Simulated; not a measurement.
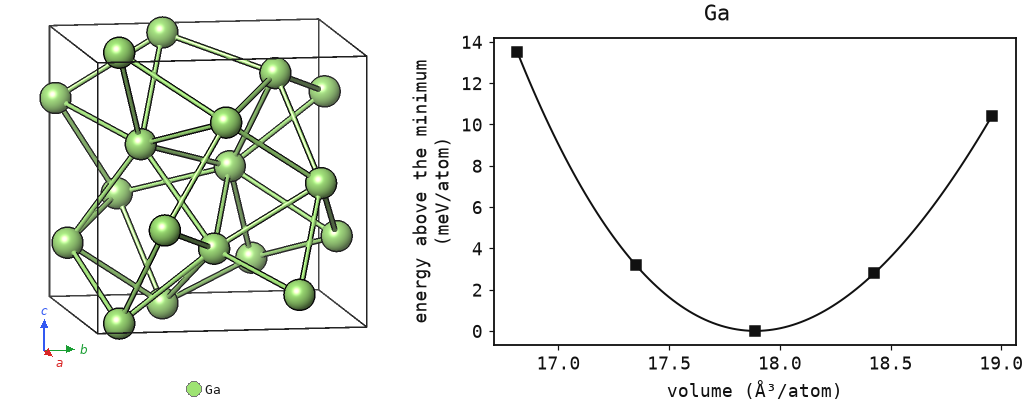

Plotted: energy above the minimum against volume for Ga, space group I-43d (No. 220). The conventional cell is drawn beside the plot.

Starting cell:
```xyz
6
Lattice="-2.9937 2.9937 2.9937 2.9937 -2.9937 2.9937 2.9937 2.9937 -2.9937" Properties=species:S:1:pos:R:3 pbc="T T T"
Ga    2.2453    0.0000    1.4968
Ga    1.4968    2.2453    0.0000
Ga    0.7484    0.0000    4.4905
Ga    4.4905    0.7484    0.0000
Ga    0.0000    1.4968    2.2453
Ga    0.0000    4.4905    0.7484
```

How it was computed, with an electronic-structure code: third-order Birch-Murnaghan fit to density functional energies at scaled volumes of the given relaxed cell, shape and atoms relaxed at each volume (as far as symmetry leaves them free); energies count from the fitted minimum; plane waves with PAW datasets, Γ-centred k mesh. Level: r2SCAN, no spin polarisation.

wave cutoff 500 eV; k mesh 8×8×8; occupations Gaussian; smearing width 0.1 eV.

From this curve and the settings, what does the calculation give for the pressure at the same points?

The pressure falls from 4.30 GPa at volume 16.814 Å³/atom to −2.97 GPa at 18.960 Å³/atom, and changes sign near 17.89 Å³/atom.

| volume (Å³/atom) | pressure (GPa) |
| --- | --- |
| 16.814 | 4.30 |
| 17.350 | 1.95 |
| 17.887 | 0.00 |
| 18.423 | −1.62 |
| 18.960 | −2.97 |

Wall time of the runs with 6 atoms in the input, where recorded: r2SCAN single point (4 runs), 28 to 41 s each; r2SCAN cell relaxation, 2 min. They ran on one thread of Arm Neoverse V1. Launch command: `dft run input.yaml --threads 1 --pin off --max-ram 2560MiB --backend cpu --events-out ev --progress --plain --runs-dir out`. Each time covers all that its run computed. The hosts were shared, so the times are rough. The program was a development build.
